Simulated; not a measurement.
System: Bi, space group C2/m (No. 12).

The given structure:
```
Bi
1.0
     3.33628   -3.05540    0.00000
     3.33628    3.05540    0.00000
    -1.15098    0.00000    3.09291
Bi
2
Direct
  0.25180 0.25180 0.14900
  0.74820 0.74820 0.85100
```

Input of one of the runs behind the figure:
```
crystal:
  lattice:
    - [3.33628, -3.0554, 0.0]
    - [3.33628, 3.0554, 0.0]
    - [-1.15098, 0.0, 3.09291]
  atoms:
    - { symbol: Bi, position: [0.2518, 0.2518, 0.149] }
    - { symbol: Bi, position: [0.7482, 0.7482, 0.851] }
kpoints:
  mp_grid: { grid: [8, 8, 11] }
  band_path:
    path:
      - [0.0, 0.0, 0.0]
      - [-0.4887142109, 0.4887142109, 0.0]
      - [-0.5112857891, -0.4887142109, 0.0]
      - [-0.5, -0.5, 0.0]
      - [0.0, 0.0, 0.0]
      - [-0.5, -0.5, 0.5]
      - [-0.6796217385, -0.3203782615, 0.5]
      - [-0.3203782615, 0.3203782615, 0.5]
      - [0.0, 0.0, 0.5]
    npoints: 14
scf:
  occupations: { method: fermi_dirac, width: 0.05 }
hamiltonian:
  xc: pbe
  pseudopotentials: { kind: all_electron, lapw: { basis_error: 0.00025 } }
output:
  forces: true
  stress: true
  eigenvalues: true
  fatbands: true
  populations: true
  dos: { projected: true, de: 0.2, e_range: [-14, 8] }
```

Launched with:
```bash
dft run input.yaml --threads 1 --pin off --max-ram 3072MiB --backend cpu --events-out ev --progress --plain --runs-dir out
```

How it was computed, with an electronic-structure code: periodic Kohn-Sham DFT of a crystal at fixed atoms, scaled to the stated factor times the given cell; pressure positive in compression, energy less spherical unpolarised free atoms. Level: PBE, no spin-orbit coupling.

```
           setting              value
            method  all-electron LAPW
        relativity             scalar
            k mesh             8×8×11
       occupations        Fermi–Dirac
    smearing width            0.05 eV
basis error target    0.25 (meV/atom)
           nucleus           Gaussian
```

V(given) is 31.53 Å³/atom.

What does the calculation give for the energy less free atoms and pressure against V/V(given)? The V/V(given) takes the values 0.9400, 0.9405, 0.9600, 0.9700, 0.9800, 0.9900, 1.0000, 1.0100, 1.0200, 1.0300, 1.0400, 1.0600.

The energy less free atoms falls from −3.7195 eV/atom at V/V(given) 0.9400 to −3.8213 eV/atom at 1.0600. The pressure falls from 8.831 GPa at V/V(given) 0.9400 to 0.657 GPa at 1.0600.

```csv
V/V(given),energy less free atoms (eV/atom),pressure (GPa)
0.9400,-3.7195,8.831
0.9405,-3.7204,8.785
0.9600,-3.7508,7.080
0.9700,-3.7639,6.272
0.9800,-3.7755,5.507
0.9900,-3.7856,4.781
1.0000,-3.7943,4.093
1.0100,-3.8017,3.441
1.0200,-3.8079,2.824
1.0300,-3.8129,2.238
1.0400,-3.8167,1.682
1.0600,-3.8213,0.657
```

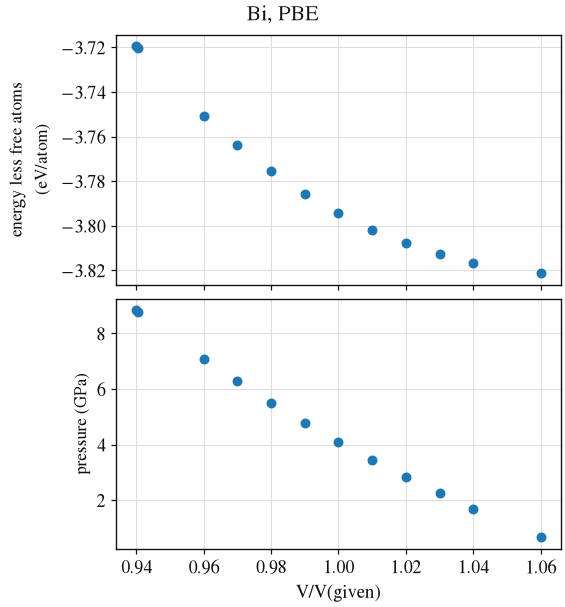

Limits of the calculation: no spin-orbit coupling on heavy atoms; the volumes run don't bracket the minimum of the energy, so any equilibrium value is extrapolated; the atomic fractions, and in a volume scan the shape, are frozen while scaling, which makes layered, chain and framework solids too stiff.

Timing: 12 timed runs behind this (inputs of 2 atoms) needed 61 s to 2 min of wall time each (median 82 s), on one thread of Intel Xeon Platinum 8375C (Ice Lake) or Intel Xeon Platinum 8488C (Sapphire Rapids). The hosts were shared with other jobs. The program was a development build.
